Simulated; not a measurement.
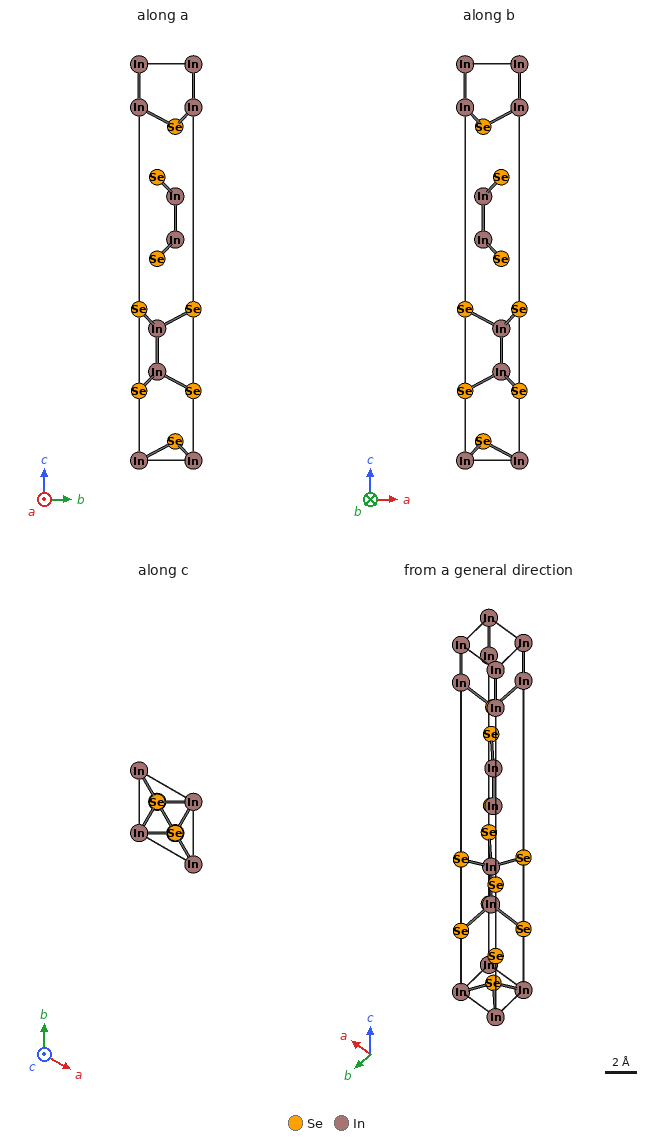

The image is a ball-and-stick drawing of a crystal, viewed along the a axis, along the b axis, along the c axis and from a general direction. The conventional unit cell is outlined; an atom on or near a face, edge or corner is repeated at each equivalent position.

Sticks join In–In up to 3.01 Å, In–Se up to 3.35 Å (cut-off distances).

Read off the composition.

Answer. InSe. The cell holds 6 In, 6 Se, counting shared atoms by their share.

Space group?

Answer. R3m (No. 160), with Se on 3a, Se on 3a, In on 3a and In on 3a.

Which atoms are bonded to Se?

Answer. Each Se has three In in a trigonal pyramidal arrangement at about 2.7 Å.

How far does the bonding extend?

Answer. The contacts within bonding distance build InSe layers parallel to (001).

The structure was taken from a structure as deposited in the Crystallography Open Database, scaled to 104.6 % of the listed volume. The atoms were relaxed in a fixed cell with DFT, PAW plane waves, r2SCAN.

Cost: the run behind this (4 atoms in its input) took 5 min of wall time on 2 threads of Arm Neoverse N1, with a peak memory of 2.1 GiB. Command: `dft run input.yaml --threads 2 --pin off --max-ram 2560MiB --backend cpu --events-out ev --progress --plain --runs-dir out`. The host was shared, and the program was a development build.
